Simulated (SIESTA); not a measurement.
# Energy of SiS₂ along an even scaling of the cell

System: SiS₂ (Ibam, 6 atoms in the cell).
Method: Kohn-Sham DFT of a periodic cell, PBE, PseudoDojo 0.4 standard, converted to PSML, no spin polarisation (SIESTA 5.4.2).

The 7 runs differ only in the geometry, by an even scaling of the cell at fixed fractional positions. The structure derives from an entry of the Crystallography Open Database.

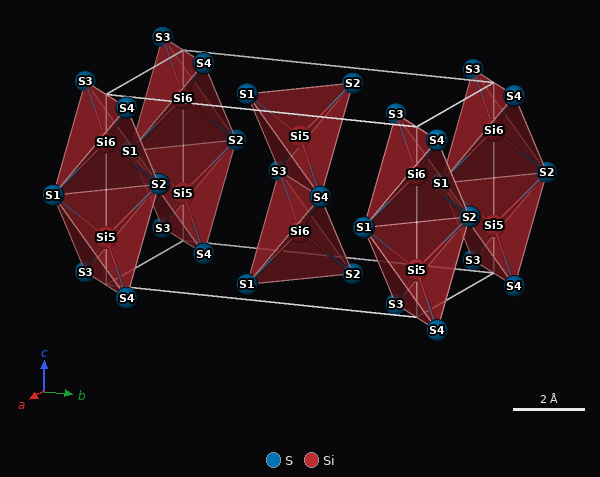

Figure 1. The structure of run 4 (polyhedral view of the cell 2 times as large as that of the calculation, set on its symmetry axes, seen slightly off an axis; polyhedra are completed across the faces of the cell; atoms are numbered from 1 in the order of the input). An atom can appear more than once, as a periodic image.

## Input of run 4
```
SystemName                      SiS2
SystemLabel                     SiS2
NumberOfSpecies                 2
NumberOfAtoms                   6
%block ChemicalSpeciesLabel
  1  16 S
  2  14 Si
%endblock ChemicalSpeciesLabel

LatticeConstant                 1.0 Ang
%block LatticeVectors
    -2.7820000000     4.7725000000     2.7760000000
     2.7820000000    -4.7725000000     2.7760000000
     2.7820000000     4.7725000000    -2.7760000000
%endblock LatticeVectors
AtomicCoordinatesFormat         Fractional
%block AtomicCoordinatesAndAtomicSpecies
     0.3818000000     0.7088000000     0.0906000000  1  S
     0.6182000000     0.2912000000     0.9094000000  1  S
     0.8818000000     0.7912000000     0.6730000000  1  S
     0.1182000000     0.2088000000     0.3270000000  1  S
     0.2500000000     0.2500000000     0.0000000000  2  Si
     0.7500000000     0.7500000000     0.0000000000  2  Si
%endblock AtomicCoordinatesAndAtomicSpecies

%block kgrid.MonkhorstPack
    7   0   0  0.0
    0   7   0  0.0
    0   0   7  0.0
%endblock kgrid.MonkhorstPack
XC.Functional                   GGA
XC.Authors                      PBE
PAO.BasisSize                   DZP
PAO.EnergyShift                 0.003 Ry
Mesh.Cutoff                     500 Ry
OccupationFunction              FD
ElectronicTemperature           0.05 eV
MaxSCFIterations                120
SCF.MustConverge                false
SCF.Mixer.Method                Pulay
SCF.Mixer.Weight                0.25
SCF.Mixer.History               8
SCF.DM.Tolerance                5.0e-05
SCF.H.Tolerance                 1.0e-03 eV
WriteForces                     true
Charge.Mulliken                 end
Charge.Hirshfeld                end
Charge.Voronoi                  end
SaveRho                         true
SaveElectrostaticPotential      true
```

Command:
```bash
siesta < SiS2.fdf > SiS2.out 2>&1
```

Run 3 has the same physical settings and fractional positions; its lattice vectors (Å) are:
```
  -2.763328    4.740469    2.757369
   2.763328   -4.740469    2.757369
   2.763328    4.740469   -2.757369
```

## Results, with one run withheld

```tsv
run	volume per atom (Å³)	free energy per atom, from the lowest run given (meV)	pressure (GPa)	gap on the mesh (eV)
1	23.097	75.46	9.52	2.85
2	23.589	49.51	7.44	2.82
3	24.080	?	?	?
4	24.571	15.31	3.85	2.76
5	25.063	5.91	2.32	2.72
6	25.554	0.94	0.95	2.68
7	26.046	0.00	−0.31	2.64
```

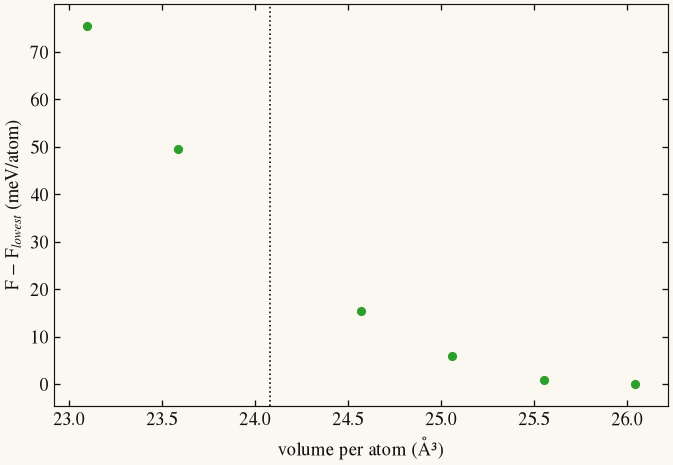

Figure 2. Free energy per atom of the runs given; the dotted line marks run 3.

Estimate the energy of run 3 from the others.

A cubic polynomial in V^(−2/3) (the Birch–Murnaghan form), fitted to the 6 runs given, misses them by at most 0.02 meV per atom. With x = V^(−2/3) − 0.11817 Å⁻², it reads F = 14.238 + 7214.3 x + 9.1237e+05 x² + 1.5299e+06 x³ (meV per atom). At run 3 it gives 29.68 meV per atom, and the run itself gives 29.65. The slope of the fit gives a pressure −dF/dV of 5.54 GPa there, and the run prints 5.55 GPa. The fit has its minimum at 25.920 Å³ per atom, where V d²F/dV² gives 64 GPa. Cell shape and fractional positions are held, so this is the stiffness under even scaling; the relaxed bulk modulus wasn't computed and can be far lower in a crystal of layers, chains or molecules like this one. The gap on the mesh goes, without turning, from 2.85 eV in run 1 to 2.64 eV in run 7; run 3 has 2.79 eV. These are gaps of this functional on this mesh, which can miss the band edges; they aren't the measured gap.

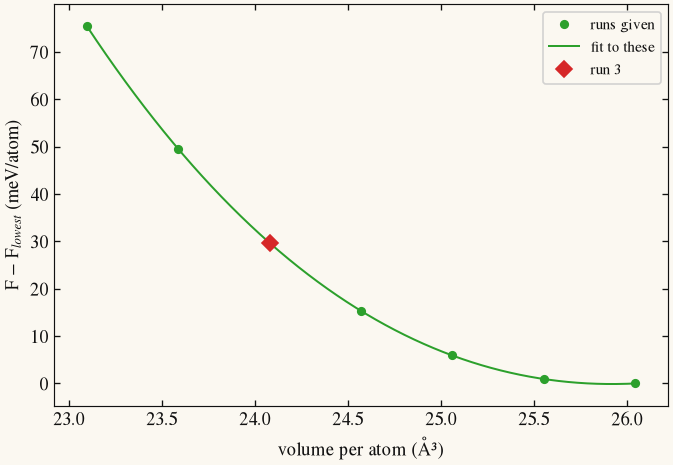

Figure 3. The fit and the withheld run.

## Some lines of the output (run 3)
```
[...]
outcell: Cell volume (Ang**3)        :    144.4803
stepf: Fermi-Dirac step function
siesta: Etot    =     -1433.523934
siesta: FreeEng =     -1433.523934
        iscf     Eharris(eV)        E_KS(eV)     FreeEng(eV)     dDmax    Ef(eV) dHmax(eV)
siesta: E_KS(eV) =            -1433.9935
siesta: E_KS - E_eggbox =     -1433.9935
siesta: Etot    =     -1433.993528
siesta: FreeEng =     -1433.993528
siesta:         Fermi =      -4.719419
siesta: Cell volume =        144.480286 Ang**3
    Orbital volume contribution        =           4.606393 eV
```

Notes: Points of doubt noted for this run: mulliken charges mean little with such far-reaching orbitals. With a small basis of atomic orbitals these values can differ much from converged plane-wave results.

Cost: 7 timed runs behind this (PBE single point; inputs of 6 atoms) needed 43 to 51 s of wall time each (median 45 s), on one thread of Arm Neoverse V1. The hosts were shared with other jobs, which can slow a run.
